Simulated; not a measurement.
**Ga$_{19}$N$_{18}$: geometry relaxation (part 1 of 4)**

Ga$_{19}$N$_{18}$ (defect cell, 37 atoms in the cell), computed with DFT PBE, scalar-relativistic, plane waves, PAW, spin-polarised.

The structure derives from a Materials Project entry. It belongs to a series of runs on one base structure; here: Ga interstitial, charge +0, atoms relaxed at the host's cell. Figures and captions count atoms from 1; the log counts them from 0 in places.

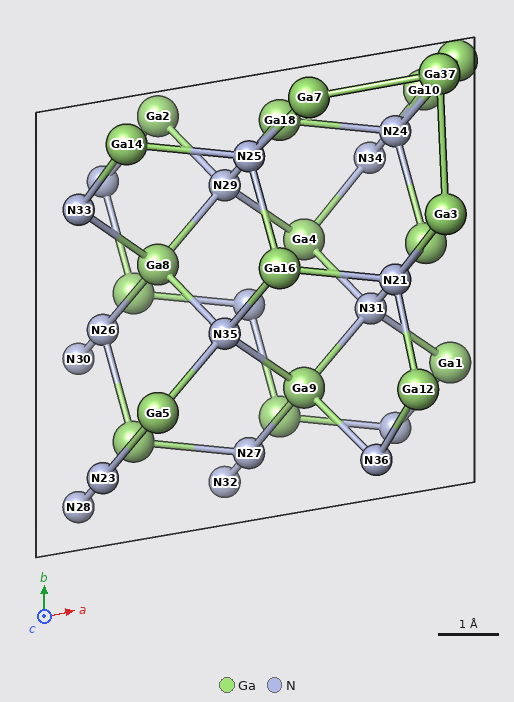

**Figure 1.** The input geometry (ball-and-stick view of the cell of the calculation, along the c axis; atoms are numbered from 1 in the order of the input). An atom can appear more than once, as a periodic image.

**Results in brief**

```tsv
quantity	value
outcome	converged
electrons treated	337
free energy	−78796.8294 eV
Fermi energy	13.141 eV
gap on the k-point mesh	none (metallic)
net moment of the cell	−0.50 μB
integrated absolute moment	0.51 μB
final volume	423.29 Å³
largest force (length of the vector) at the end	0.013 eV/Å
hardware	4 threads of Intel Xeon (Granite Rapids), 32 GiB of memory available, shared host
wall time	2 min (CPU time 7.8 min)
peak memory	2.2 GiB
```

**Notes**

Warnings of the run: some starting moments were not kept.

**Input file**
```yaml
crystal:
  lattice:
    - [-1.0e-10, 5.5743817708, -5.2431684095]
    - [4.8275562239, -2.7871908853, -5.2431684095]
    - [-4.8275562239, -2.7871908854, -5.2431684095]
  atoms:
    - { symbol: Ga, position: [0.9447328234, 0.2780661568, 0.2780661568] }
    - { symbol: Ga, position: [0.2780661568, 0.9447328234, 0.2780661568] }
    - { symbol: Ga, position: [0.9344980168, 0.6132387393, 0.941509798], spin: 0.1 }
    - { symbol: Ga, position: [0.6113994901, 0.6113994901, 0.2780661568] }
    - { symbol: Ga, position: [0.2780661568, 0.2780661568, 0.9447328234] }
    - { symbol: Ga, position: [0.9599436978, 0.9539902685, 0.6192504051], spin: 0.1 }
    - { symbol: Ga, position: [0.6227664605, 0.9284871772, 0.9361599476], spin: 0.1 }
    - { symbol: Ga, position: [0.2780661568, 0.6113994901, 0.6113994901] }
    - { symbol: Ga, position: [0.6113994901, 0.2780661568, 0.6113994901] }
    - { symbol: Ga, position: [0.884645695, 0.9018393857, 0.2256675593], spin: 0.1 }
    - { symbol: Ga, position: [0.2225106012, 0.5558439345, 0.2225106012] }
    - { symbol: Ga, position: [0.8716848761, 0.2299364015, 0.8823999211], spin: 0.1 }
    - { symbol: Ga, position: [0.5558439345, 0.2225106012, 0.2225106012] }
    - { symbol: Ga, position: [0.2067217808, 0.8935219922, 0.8876239657], spin: 0.1 }
    - { symbol: Ga, position: [0.8891772679, 0.5558439345, 0.5558439345] }
    - { symbol: Ga, position: [0.5558439345, 0.5558439345, 0.8891772679] }
    - { symbol: Ga, position: [0.2225106012, 0.2225106012, 0.5558439345] }
    - { symbol: Ga, position: [0.5558439345, 0.8891772679, 0.5558439345] }
    - { symbol: "N", position: [0.8191560655, 0.1524893988, 0.1524893988] }
    - { symbol: "N", position: [0.1524893988, 0.8191560655, 0.1524893988] }
    - { symbol: "N", position: [0.8191560655, 0.4858227321, 0.8191560655] }
    - { symbol: "N", position: [0.4858227321, 0.4858227321, 0.1524893988] }
    - { symbol: "N", position: [0.1524893988, 0.1524893988, 0.8191560655] }
    - { symbol: "N", position: [0.8191560655, 0.8191560655, 0.4858227321] }
    - { symbol: "N", position: [0.4858227321, 0.8191560655, 0.8191560655] }
    - { symbol: "N", position: [0.1524893988, 0.4858227321, 0.4858227321] }
    - { symbol: "N", position: [0.4858227321, 0.1524893988, 0.4858227321] }
    - { symbol: "N", position: [0.0969338432, 0.0969338432, 0.4302671766] }
    - { symbol: "N", position: [0.4302671766, 0.7636005099, 0.4302671766] }
    - { symbol: "N", position: [0.0969338432, 0.4302671766, 0.0969338432] }
    - { symbol: "N", position: [0.7636005099, 0.4302671766, 0.4302671766] }
    - { symbol: "N", position: [0.4302671766, 0.0969338432, 0.0969338432] }
    - { symbol: "N", position: [0.097397521, 0.7650691547, 0.7841236604], spin: 0.1 }
    - { symbol: "N", position: [0.7612469831, 0.7695357584, 0.0998058075], spin: 0.1 }
    - { symbol: "N", position: [0.4302671766, 0.4302671766, 0.7636005099] }
    - { symbol: "N", position: [0.7763887026, 0.0879247547, 0.762575837], spin: 0.1 }
    - { symbol: Ga, position: [0.9202773554, 0.9311419017, 0.9297339179], spin: 0.1 }
  host:
    lattice:
      - [3.2183708159, 0.0, 0.0]
      - [-1.609185408, 2.7871908854, 0.0]
      - [0.0, 0.0, 5.2431684095]
    atoms:
      - { symbol: Ga, position: [0.6666666667, 0.3333333333, 0.4991348631] }
      - { symbol: Ga, position: [0.3333333333, 0.6666666667, 0.9991348631] }
      - { symbol: "N", position: [0.6666666667, 0.3333333333, 0.8758651369] }
      - { symbol: "N", position: [0.3333333333, 0.6666666667, 0.3758651369] }
basis:
  ecutwfc: 420
  xc_grid: 2
kpoints:
  mp_grid: { grid: [2, 2, 2], shift: [0.5, 0.5, 0.5] }
hamiltonian:
  xc: pbe
scf:
  occupations: { method: gaussian, width: 0.01 }
output:
  forces: true
  stress: false
  eigenvalues: true
  populations: true
  charged_corrections:
    defect_position: [0.93055556, 0.93055556, 0.93055556]
    epsilon: [[10.4928, 0.0, 0.0], [0.0, 10.4928, 0.0], [0.0, 0.0, 11.6882]]
  write_density: true
  write_potential: true
  elf: true
  volumetric_format: npy
magnetization:
  spin_polarized: true
relax:
  adjacent_minimum: "off"
  f_tol: 0.025
  max_steps: 45
```

Command:
```bash
dft run input.yaml --threads 4 --pin off --max-ram 10240MiB --backend cpu --events-out ev --progress --plain --runs-dir out
```

**The program's output**
```
Engine: dft, x86_64-unknown-linux-gnu
Pseudopotentials: kind: paw
Pseudopotential: Ga, paw, valence charge 13, recommended cutoff 420 eV (normal), Ga.paw
Pseudopotential: N, paw, valence charge 5, recommended cutoff 420 eV (normal), N.paw
Functional definition: PBE
  parameter kappa = 0.804
  parameter beta = 0.06672455060314922
  exchange = pbe_x(kappa = kappa, mu = beta*pi^2/3)
  correlation = pbe_c(beta = beta)
Crystal: 37 atoms, lattice volume = 423.291 Å³
Basis set: ecut = 420 eV, 8267 PW (Γ), exchange–correlation on 108×108×108 points (8 copies of the dense FFT grid, shifted against one another)
Bands: 206, of which v1, the nominal top of the filled ones, is band 169 counted from 1 (168 counted from 0)
Symmetry: 1 space group operations
Space group: P1 (ITA 1), of the structure as read, at distance tolerance 7.5e-5 Å
Magnetic group: BNS 1.1 (UNI 1), of the structure as read, at distance tolerance 7.5e-5 Å
k-points: 4 of 8 (time reversal used)
Non-local potential: Ga, projectors of the file, l = 0: 2, l = 1: 2, l = 2: 3, l = 3: 1
Non-local potential: N, projectors of the file, l = 0: 2, l = 1: 2, l = 2: 1
PAW form: soft (Blöchl's): semilocal exchange-correlation on the pseudo side does not see the compensation charge
PAW one-centre angular grid: Ga, 590 points (default); XC on 64 Gauss nodes
PAW one-centre angular grid: N, 110 points (default); XC on 64 Gauss nodes
Initial density: superposition of atomic densities (chi_scale 0.1, normalization cell, long waves kept (reshape's long-wave potential 0.19 eV rms))
Starting moments: Σ|m| = 1 μB on 10 of 37 sites
Initial wavefunctions: pseudopotential atomic-orbital guess
Functional: x = pbe(κ = 0.804, μ = 0.2195149727645171), c = pbe(β = 0.06672455060314922)
SCF iter   1: F=—  HF=-78804.605338 eV  |F-HF|=—  |Δ(HF+E_count)|=         —  Δρ=5.21e-2 (↑4.87e-2 ↓5.21e-2)  dr2=4.50e1  dr2_m=1.53e-1  M=0.261 μB ∫|m|=0.268 μB  β_m=0.30  ethr=3.10e-3  ⟨swp⟩=6.0  Hψ=5727  notcnv=0
preconditioner: auto → Resta (q_TF=auto, 2.627 Å⁻¹)  ε∞=4.9  [insulator: Δε(μ)=0.048 eV  Ē_g=16.780 eV  σ=0.010 eV  W_gap=0.52  n_scr=130 (ndim 8)  ℏωp=33.1 eV  f_vac=0.000  D(μ)=32.81/eV (n_scr^D=372)  ε∞_Penn≈4.9]
spin=Collinear: Resta preconditioning applied to the charge; magnetization (m = ρ↑ − ρ↓) channel mixes plain (no charge-response kernel on spin).
SCF iter   2: F=—  HF=-78795.809672 eV  |F-HF|=—  |Δ(HF+E_count)|=    8.80e0  Δρ=3.05e-2 (↑2.77e-2 ↓3.05e-2)  dr2=1.43e1  dr2_m=7.86e-2  M=0.119 μB ∫|m|=0.136 μB  β_m=0.30  ethr=3.10e-3  ⟨swp⟩=2.0  Hψ=2334  notcnv=0  defer=244
SCF iter   3: F=—  HF=-78792.526075 eV  |F-HF|=—  |Δ(HF+E_count)|=    3.28e0  Δρ=1.40e-2 (↑1.33e-2 ↓1.40e-2)  dr2=1.83e0  dr2_m=4.13e-2  M=0.013 μB ∫|m|=0.075 μB  β_m=0.30  ethr=3.10e-3  ⟨swp⟩=3.0  Hψ=2024  notcnv=0  defer=244
SCF iter   4: F=—  HF=-78792.231066 eV  |F-HF|=—  |Δ(HF+E_count)|=   2.95e-1  Δρ=4.08e-3 (↑4.08e-3 ↓3.68e-3)  dr2=1.44e-1  dr2_m=2.08e-2  M=0.003 μB ∫|m|=0.060 μB  β_m=0.30  ethr=5.42e-4  ⟨swp⟩=2.0  Hψ=1964  notcnv=0  defer=244
SCF iter   5: F=—  HF=-78792.251273 eV  |F-HF|=—  |Δ(HF+E_count)|=   2.02e-2  Δρ=2.72e-3 (↑2.72e-3 ↓2.37e-3)  dr2=6.11e-2  dr2_m=1.05e-2  M=0.001 μB ∫|m|=0.048 μB  β_m=0.30  ethr=4.28e-5  ⟨swp⟩=2.9  Hψ=2669  notcnv=0  defer=244
SCF iter   6: F=—  HF=-78792.273048 eV  |F-HF|=—  |Δ(HF+E_count)|=   2.18e-2  Δρ=1.48e-3 (↑1.48e-3 ↓1.29e-3)  dr2=5.87e-3  dr2_m=5.35e-3  M=0.000 μB ∫|m|=0.038 μB  β_m=0.30  ethr=1.81e-5  ⟨swp⟩=3.1  Hψ=2812  notcnv=0  defer=244
SCF iter   7: F=—  HF=-78792.275484 eV  |F-HF|=—  |Δ(HF+E_count)|=   2.44e-3  Δρ=1.05e-3 (↑1.05e-3 ↓8.34e-4)  dr2=1.95e-3  dr2_m=2.73e-3  M=0.000 μB ∫|m|=0.030 μB  β_m=0.30  ethr=1.74e-6  ⟨swp⟩=2.1  Hψ=2788  notcnv=0  defer=244
Mixer restart at iter 7: flushing history
spin-set hold released at iteration 7 (site moments contracting): the magnetisation degrees of freedom join the quasi-Newton model from the next iteration; the mixer history was flushed
SCF iter   8: F=—  HF=-78792.276175 eV  |F-HF|=—  |Δ(HF+E_count)|=   6.91e-4  Δρ=7.50e-4 (↑7.50e-4 ↓6.10e-4)  dr2=1.11e-3  dr2_m=1.40e-3  M=0.000 μB ∫|m|=0.024 μB  β_m=0.65  ethr=5.77e-7  ⟨swp⟩=1.8  Hψ=1412  notcnv=0  defer=244
SCF iter   9: F=—  HF=-78792.277483 eV  |F-HF|=—  |Δ(HF+E_count)|=   1.31e-3  Δρ=7.63e-5 (↑7.63e-5 ↓6.75e-5)  dr2=6.08e-5  dr2_m=7.07e-6  M=0.000 μB ∫|m|=0.005 μB  β_m=0.80  ethr=3.29e-7  ⟨swp⟩=2.0  Hψ=2808  notcnv=0  defer=244
SCF iter  10: F=—  HF=-78792.277564 eV  |F-HF|=—  |Δ(HF+E_count)|=   8.06e-5  Δρ=4.13e-5 (↑3.56e-5 ↓4.13e-5)  dr2=2.35e-5  dr2_m=1.05e-6  M=0.000 μB ∫|m|=0.002 μB  β_m=0.78  ethr=4.64e-9  ⟨swp⟩=17.5  Hψ=17828  notcnv=0
SCF iter  11: F=-78792.277579 eV  HF=-78792.277579 eV  |F-HF|=4.82e-7  |Δ(HF+E_count)|=   1.46e-5  Δρ=8.09e-6 (↑7.32e-6 ↓8.09e-6)  dr2=1.36e-6  dr2_m=1.46e-8  M=0.000 μB ∫|m|=0.000 μB  ethr=4.64e-9  ⟨swp⟩=11.0  Hψ=15312  notcnv=0
WARN: the starting moments were not kept: the SCF closed with an absolute magnetisation of 2.9e-4 μB, where they sum to 1 μB in size (10 sites). That is at most 0.1 of that sum. Measured as dr2_m measures the in/out step, that magnetisation stands 3.1e-9 eV from none, at or under the dr2_threshold of 1.6e-5 eV: it is no larger than a step whose dr2_m would equal this threshold. The system may hold no moment; this SCF shows only that its start led to no more than that. To try another start: raise the starting moments (crystal.atoms[].spin, magnetization.per_species, magnetization.initial_magnetization, or on a non-collinear deck that types none of these the spinor_matrix: blocks that start its atoms; where the total moment is fixed, keep their sum and leave initial_magnetization as it is; typed ones take the place of any that the run laid by itself, positive ones on a crystal's lanthanoids without a Hubbard term where scf.initial_density.shell_occupations: [] is typed) or, if the notice of its spin-set hold's release reads "site moments contracting" or "site moments show no strong build", lengthen the hold (scf.mixing.spin_hold: { on: { confirm: 4 } }). Each may lead to a state that holds a moment. A second SCF, from the converged charge density, with the starting moments and any scf.initial_density.shell_occupations laid on it anew, would have followed, and was not run: the deck does not ask for one (magnetization.retry_lost_moments is false, the default). To let it run, set magnetization.retry_lost_moments: true and run the deck again, where that key's refused combinations let it; where memory then withholds it, that run's warning says so.
SCF 1 converged in 11 iterations: F = -78792.277579 eV  dr2 = 1.36e-6
  greatest PAW one-centre occupation: 0.996 electrons in one spin orbital (limit 2), on the Ga atom at site 36 (counted from 0), in its partial waves of l = 2
relax step   1: F+E_penalty+E_count = -78792.27757901 eV  Δ(F+E_penalty+E_count) = +0.000e0 eV  max|allowed force component| = 6.505e0 eV/Å  Δτ_max = 0.0000 Å  (11 SCF iters, dr2 threshold 1.56e-5 eV, accepted)
Initial density: handed on by an earlier stage of this run
Starting moments: Σ|m| = 1 μB on 10 of 37 sites; this step starts from the density that it was given
Initial wavefunctions: those handed on with the density
iter 1 solved again at ethr=1.64e-4 eV; its pass at ethr=3.10e-3 eV (dr2=5.51e-1 eV) is discarded
SCF iter   1: F=—  HF=-78795.673728 eV  |F-HF|=—  |Δ(HF+E_count)|=         —  Δρ=9.31e-3 (↑6.48e-3 ↓9.31e-3)  dr2=5.54e-1  dr2_m=1.57e-2  M=0.001 μB ∫|m|=0.020 μB  β_m=0.30  ethr=1.64e-4  ⟨swp⟩=1.0  Hψ=5828  notcnv=0  defer=258
preconditioner: auto → Resta (q_TF=auto, 2.627 Å⁻¹)  ε∞=5.0  [insulator: Δε(μ)=0.030 eV  Ē_g=16.526 eV  σ=0.010 eV  W_gap=0.97  n_scr=130 (ndim 8)  ℏωp=33.1 eV  f_vac=0.008  D(μ)=6.75/eV (n_scr^D=26)  ε∞_Penn≈5.0]
spin=Collinear: Resta preconditioning applied to the charge; magnetization (m = ρ↑ − ρ↓) channel mixes plain (no charge-response kernel on spin).
SCF iter   2: F=—  HF=-78795.593526 eV  |F-HF|=—  |Δ(HF+E_count)|=   8.02e-2  Δρ=6.17e-3 (↑4.08e-3 ↓6.17e-3)  dr2=1.91e-1  dr2_m=7.83e-3  M=0.000 μB ∫|m|=0.015 μB  β_m=0.51  ethr=1.64e-4  ⟨swp⟩=2.0  Hψ=1632  notcnv=0  defer=258
SCF iter   3: F=—  HF=-78795.560276 eV  |F-HF|=—  |Δ(HF+E_count)|=   3.33e-2  Δρ=1.57e-3 (↑1.15e-3 ↓1.57e-3)  dr2=1.50e-2  dr2_m=5.35e-4  M=-0.000 μB ∫|m|=0.006 μB  β_m=0.57  ethr=5.67e-5  ⟨swp⟩=2.5  Hψ=2780  notcnv=0  defer=258
SCF iter   4: F=—  HF=-78795.561043 eV  |F-HF|=—  |Δ(HF+E_count)|=   7.67e-4  Δρ=3.28e-4 (↑3.28e-4 ↓3.07e-4)  dr2=2.35e-3  dr2_m=5.74e-6  M=-0.000 μB ∫|m|=0.002 μB  β_m=0.79  ethr=4.45e-6  ⟨swp⟩=2.0  Hψ=3038  notcnv=0  defer=258
SCF iter   5: F=—  HF=-78795.561291 eV  |F-HF|=—  |Δ(HF+E_count)|=   2.48e-4  Δρ=1.10e-4 (↑1.09e-4 ↓1.10e-4)  dr2=2.12e-4  dr2_m=1.28e-7  M=-0.000 μB ∫|m|=0.000 μB  β_m=0.69  ethr=6.96e-7  ⟨swp⟩=2.0  Hψ=2780  notcnv=0  defer=258
SCF iter   6: F=—  HF=-78795.561173 eV  |F-HF|=—  |Δ(HF+E_count)|=   1.18e-4  Δρ=4.62e-5 (↑4.28e-5 ↓4.62e-5)  dr2=3.26e-5  dr2_m=1.93e-7  M=-0.000 μB ∫|m|=0.000 μB  β_m=0.75  ethr=6.29e-8  ⟨swp⟩=2.0  Hψ=2742  notcnv=0  defer=258
SCF iter   7: F=-78795.561186 eV  HF=-78795.561186 eV  |F-HF|=9.02e-7  |Δ(HF+E_count)|=   1.25e-5  Δρ=1.59e-5 (↑1.59e-5 ↓1.53e-5)  dr2=4.28e-6  dr2_m=9.66e-9  M=-0.000 μB ∫|m|=0.000 μB  ethr=9.67e-9  ⟨swp⟩=16.5  Hψ=16127  notcnv=0
the starting moments were not kept: the SCF closed with an absolute magnetisation of 6.0e-5 μB, where they sum to 1 μB in size (10 sites). That is at most 0.1 of that sum. Measured as dr2_m measures the in/out step, that magnetisation stands 1.0e-10 eV from none, at or under the dr2_threshold of 1.0e-4 eV: it is no larger than a step whose dr2_m would equal this threshold.
SCF 2 converged in 7 iterations: F = -78795.561186 eV  dr2 = 4.28e-6
[... from here on the iterations of each SCF are left out, up to the last one ...]
relax step   2: F+E_penalty+E_count = -78795.56118648 eV  Δ(F+E_penalty+E_count) = -3.284e0 eV  max|allowed force component| = 2.864e0 eV/Å  Δτ_max = 0.1429 Å  (7 SCF iters, dr2 threshold 1.00e-4 eV, accepted)
preconditioner: auto → Kerker (q_TF=auto, 2.627 Å⁻¹)  [metal: Δε(μ)=0.000 eV  Ē_g=16.493 eV  σ=0.010 eV  W_gap=0.01  n_scr=130 (ndim 8)  ℏωp=33.1 eV  f_vac=0.009  D(μ)=67.52/eV (n_scr^D=1142)]
spin=Collinear: Kerker preconditioning applied to the charge; magnetization (m = ρ↑ − ρ↓) channel mixes plain (no charge-response kernel on spin).
preconditioner: auto → Resta (q_TF=auto, 2.627 Å⁻¹)  ε∞=5.0  [insulator: Δε(μ)=0.378 eV  Ē_g=16.483 eV  σ=0.010 eV  W_gap=0.55  n_scr=130 (ndim 8)  ℏωp=33.1 eV  f_vac=0.009  D(μ)=73.61/eV (n_scr^D=1244)  ε∞_Penn≈5.0]
spin=Collinear: Resta preconditioning applied to the charge; magnetization (m = ρ↑ − ρ↓) channel mixes plain (no charge-response kernel on spin).
SCF 3 converged in 10 iterations: F = -78796.785397 eV  dr2 = 3.46e-7
relax step   3: F+E_penalty+E_count = -78796.78539713 eV  Δ(F+E_penalty+E_count) = -1.224e0 eV  max|allowed force component| = 7.544e-1 eV/Å  Δτ_max = 0.1918 Å  (10 SCF iters, dr2 threshold 1.00e-4 eV, accepted)
preconditioner: auto → Resta (q_TF=auto, 2.627 Å⁻¹)  ε∞=5.0  [insulator: Δε(μ)=0.040 eV  Ē_g=16.486 eV  σ=0.010 eV  W_gap=0.66  n_scr=130 (ndim 8)  ℏωp=33.1 eV  f_vac=0.009  D(μ)=38.56/eV (n_scr^D=462)  ε∞_Penn≈5.0]
spin=Collinear: Resta preconditioning applied to the charge; magnetization (m = ρ↑ − ρ↓) channel mixes plain (no charge-response kernel on spin).
SCF 4 converged in 5 iterations: F = -78796.818390 eV  dr2 = 2.27e-5
relax step   4: F+E_penalty+E_count = -78796.81839049 eV  Δ(F+E_penalty+E_count) = -3.299e-2 eV  max|allowed force component| = 3.373e-1 eV/Å  Δτ_max = 0.0863 Å  (5 SCF iters, dr2 threshold 3.95e-5 eV, accepted)
preconditioner: auto → Resta (q_TF=auto, 2.627 Å⁻¹)  ε∞=5.0  [insulator: Δε(μ)=0.040 eV  Ē_g=16.477 eV  σ=0.010 eV  W_gap=0.64  n_scr=130 (ndim 8)  ℏωp=33.1 eV  f_vac=0.009  D(μ)=38.43/eV (n_scr^D=450)  ε∞_Penn≈5.0]
spin=Collinear: Resta preconditioning applied to the charge; magnetization (m = ρ↑ − ρ↓) channel mixes plain (no charge-response kernel on spin).
SCF 5 converged in 5 iterations: F = -78796.828388 eV  dr2 = 4.50e-6
relax step   5: F+E_penalty+E_count = -78796.82838828 eV  Δ(F+E_penalty+E_count) = -9.998e-3 eV  max|allowed force component| = 1.199e-1 eV/Å  Δτ_max = 0.0428 Å  (5 SCF iters, dr2 threshold 7.89e-6 eV, accepted)
preconditioner: auto → Resta (q_TF=auto, 2.627 Å⁻¹)  ε∞=5.0  [insulator: Δε(μ)=0.040 eV  Ē_g=16.475 eV  σ=0.010 eV  W_gap=0.64  n_scr=130 (ndim 8)  ℏωp=33.1 eV  f_vac=0.009  D(μ)=38.45/eV (n_scr^D=450)  ε∞_Penn≈5.0]
spin=Collinear: Resta preconditioning applied to the charge; magnetization (m = ρ↑ − ρ↓) channel mixes plain (no charge-response kernel on spin).
SCF 6 converged in 5 iterations: F = -78796.829408 eV  dr2 = 2.34e-7
relax step   6: F+E_penalty+E_count = -78796.82940757 eV  Δ(F+E_penalty+E_count) = -1.019e-3 eV  max|allowed force component| = 1.145e-2 eV/Å  Δτ_max = 0.0094 Å  (5 SCF iters, dr2 threshold 1.82e-6 eV, accepted)
iter 1 solved again at ethr=7.02e-11 eV; its pass at ethr=3.10e-3 eV (dr2=2.36e-7 eV) is discarded
SCF iter   1: F=—  HF=-78796.829408 eV  |F-HF|=—  |Δ(HF+E_count)|=         —  Δρ=3.48e-6 (↑3.40e-6 ↓3.48e-6)  dr2=2.35e-7  dr2_m=3.14e-10  M=-0.500 μB ∫|m|=0.520 μB  β_m=0.30  ethr=7.02e-11  ⟨swp⟩=1.0  Hψ=3856  notcnv=0
preconditioner: auto → Resta (q_TF=auto, 2.627 Å⁻¹)  ε∞=5.0  [insulator: Δε(μ)=0.040 eV  Ē_g=16.475 eV  σ=0.010 eV  W_gap=0.64  n_scr=130 (ndim 8)  ℏωp=33.1 eV  f_vac=0.009  D(μ)=38.46/eV (n_scr^D=450)  ε∞_Penn≈5.0]
spin=Collinear: Resta preconditioning applied to the charge; magnetization (m = ρ↑ − ρ↓) channel mixes plain (no charge-response kernel on spin).
SCF iter   2: F=-78796.829408 eV  HF=-78796.829408 eV  |F-HF|=2.45e-8  |Δ(HF+E_count)|=   4.97e-8  Δρ=2.04e-6 (↑2.00e-6 ↓2.04e-6)  dr2=8.84e-8  dr2_m=1.85e-10  M=-0.500 μB ∫|m|=0.520 μB  ethr=2.97e-11  ⟨swp⟩=5.0  Hψ=9763  notcnv=0
SCF 7 converged in 2 iterations: F = -78796.829408 eV  dr2 = 8.84e-8
relax step   7: F+E_penalty+E_count = -78796.82940769 eV  Δ(F+E_penalty+E_count) = -1.192e-7 eV  max|allowed force component| = 1.145e-2 eV/Å  Δτ_max = 0.0000 Å  (2 SCF iters, accepted)
```

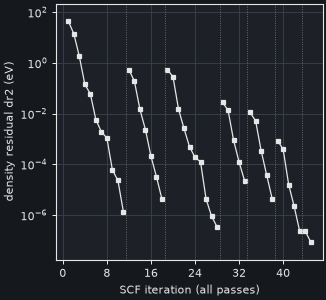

**Figure 2.** Convergence of the self-consistent field: density residual dr2 against the SCF iteration. The dotted lines part the SCF passes of the relaxation: geometry steps, rejected trials and re-solves on a re-selected basis. The 7 passes take 2 to 11 iterations each, 45 in all.
